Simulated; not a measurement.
System: MnPt, space group P4/mmm (No. 123).

The given structure:
```yaml
crystal:
  lattice:
    - [2.83000, 0.00000, 0.00000]
    - [0.00000, 2.83000, 0.00000]
    - [0.00000, 0.00000, 3.66000]
  atoms:
    - { symbol: Mn, position: [0.00000, 0.00000, 0.00000] }
    - { symbol: Pt, position: [0.50000, 0.50000, 0.50000] }
```

Computed with an electronic-structure code: plane-wave density functional theory, PAW datasets, Gaussian smearing 0.05 eV: exchange couplings of a collinear magnet by the force theorem, energy is minus the sum of J e_i.e_j over ordered pairs of unit vectors (each pair twice, positive J parallel). Level: PBE, collinear spin. The state reached is ferromagnetic.

PAW set soft_2; wave cutoff 420 eV; k mesh 10×10×8.

Describe the result: the exchange couplings J of atom 1 (Mn) to its nearest 10 shells of magnetic neighbours. The cases: 2.83 Å; 3.66 Å; 4.00 Å; 4.63 Å; 5.42 Å; 5.66 Å; 6.33 Å; 6.74 Å; 7.31 Å; 7.32 Å.

The nearest shell has J = −34.8 meV, which favours antiparallel moments. The least value, −34.8 meV, is that of 2.83 Å, and the largest, 25.9 meV, that of 3.66 Å. The partner atom is 1 in every case.

```csv
neighbour shell,exchange coupling J (meV),number of such neighbours,partner atom
2.83 Å,-34.8,4,1
3.66 Å,25.9,2,1
4.00 Å,-2.9,4,1
4.63 Å,-2.7,8,1
5.42 Å,-4.8,8,1
5.66 Å,1.4,4,1
6.33 Å,0.5,8,1
6.74 Å,-0.9,8,1
7.31 Å,-0.4,16,1
7.32 Å,-6.6,2,1
```

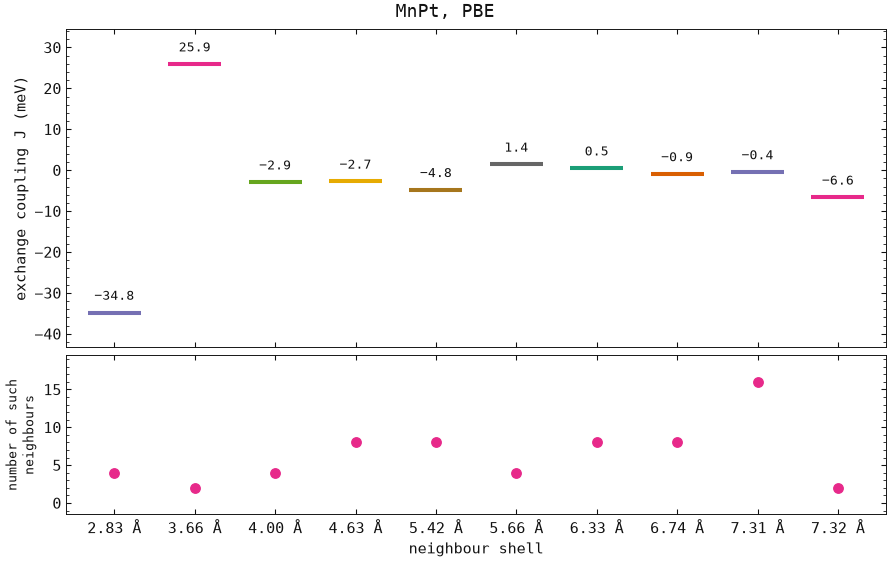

Note: a known weakness of the program can leave such a cell on a higher state; couplings not converged in the mesh; no spin-orbit coupling, which matters for these elements.

Cost: the PBE single point behind this (2 atoms in its input) took 90 s of wall time on 4 threads of Arm Neoverse V1, with a peak memory of 0.99 GiB. Command: `dft run input.yaml --threads 4 --pin off --max-ram 9216MiB --backend cpu --events-out ev --progress --plain --runs-dir out`. The host was shared with other jobs. The program was a development build.
